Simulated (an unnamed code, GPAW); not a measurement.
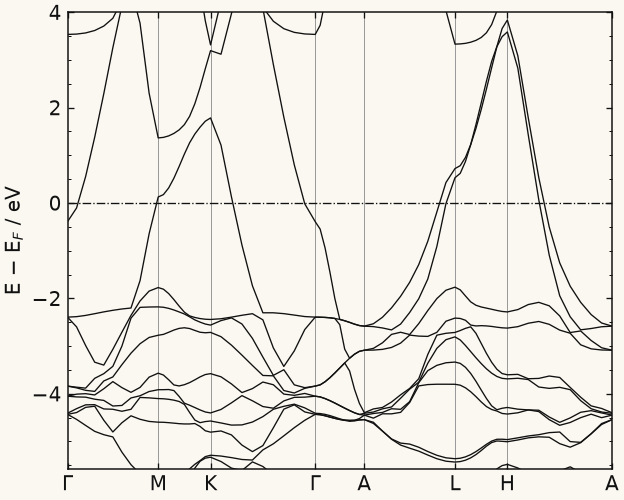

Band structure. Energies are counted from the Fermi level. The path runs straight from each named point to the next.

Q: Which of these calculations gave it?
A. CdI2-type ZrS₂, space group P-3m1 (No. 164), 3 atoms in the cell (a = 3.691 Å, c = 6.041 Å (hexagonal axes)); PBEsol+SOC
B. AuAg, space group P-6m2, 2 atoms in the cell (a = 2.935 Å, c = 4.697 Å (hexagonal axes)); LDA
C. Ni₃Al, space group Fm-3m, 4 atoms in the primitive cell (cubic a = 5.604 Å); PBEsol

A: B. A metal: 2 bands cross the Fermi level along this path. Bands cross the Fermi level on Γ–M, K–Γ, A–L and H–A, and not on M–K, Γ–A and L–H. A hexagonal (primitive) lattice: the path Γ–M–K–Γ–A–L–H–A runs through the special points of its Brillouin zone.

Computed with the unnamed code: LDA, all-electron LAPW, no spin polarisation, no spin-orbit coupling, 10×10×6 k mesh, Fermi-Dirac smearing of 0.05 eV.

Spin-orbit coupling is left out, which matters for Au. The cell is at −9 GPa in this functional. The cell comes from a database of computed structures, and whether it is the stable form of this composition wasn't checked. Bands are joined in order of energy, so crossings between the computed points show as kinks or gaps.

Wall times: PBEsol band structure in the unnamed code (4 atoms), 32 s on 4 threads of Intel Xeon Platinum 8259CL (Skylake/Cascade Lake); LDA band structure in the unnamed code (2 atoms), 45 s on one thread of Arm Neoverse V2. The hosts were shared, and the unnamed code was a development build.
